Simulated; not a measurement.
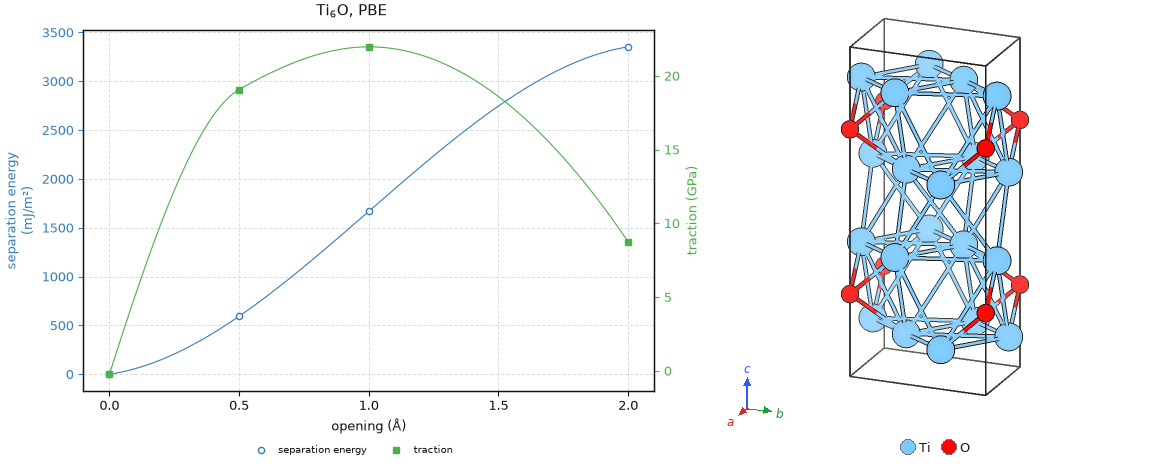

Caption: Separation energy and traction against opening for Ti₆O, space group P-31m (No. 162). The cell is drawn beside the plot.

The separation energy rises from 0.0 mJ/m² at opening 0.0 Å to 3353.2 mJ/m² at 2.0 Å. The traction goes from −0.23 GPa at opening 0.0 Å to 8.75 GPa at 2.0 Å, not monotonically, with a high of 21.97 GPa at 1.0 Å.

How it was computed, with an electronic-structure code: rigid opening of a crystal across a plane by lengthening cell vector c along the normal, one cut a cell, unrelaxed, by plane-wave density functional theory with PAW datasets, free energies less that of the undisturbed cell; scalar-relativistic. Level: PBE+U, no spin polarisation.

- wave cutoff: 420 eV
- k mesh: 9×9×4
- occupations: Gaussian
- smearing width: 0.15 eV
- k shift: (0, 0, 0) (mesh steps)
- start: relaxed
- height of the cut: 0 (fraction of cell vector c)

The given structure:
```
CELL_PARAMETERS angstrom
-5.18336 0.00000 0.00000
-2.59168 -4.48892 0.00000
0.00000 0.00000 9.61900
ATOMIC_POSITIONS crystal
Ti 0.66910 0.00000 0.88020
Ti 0.66910 0.00000 0.38020
Ti 0.33090 0.66910 0.88020
Ti 0.33090 0.66910 0.38020
Ti 0.00000 0.33090 0.88020
Ti 0.00000 0.33090 0.38020
Ti 0.66910 0.33090 0.11980
Ti 0.66910 0.33090 0.61980
Ti 0.33090 0.00000 0.11980
Ti 0.33090 0.00000 0.61980
Ti 0.00000 0.66910 0.11980
Ti 0.00000 0.66910 0.61980
O 0.00000 0.00000 0.75000
O 0.00000 0.00000 0.25000
```

Caveats: bands overlap; no spin polarisation, a magnetic state may lie lower.

Run times: 4 of the runs behind this (PBE+U single point; inputs of 14 atoms) took 61 s to 3.9 min of wall time each, on 2 threads of Arm Neoverse V1. Launch command: `dft run input.yaml --threads 2 --pin off --max-ram 5120MiB --backend cpu --events-out ev --progress --plain --runs-dir out`. The hosts were shared with other jobs. The program was a development build.
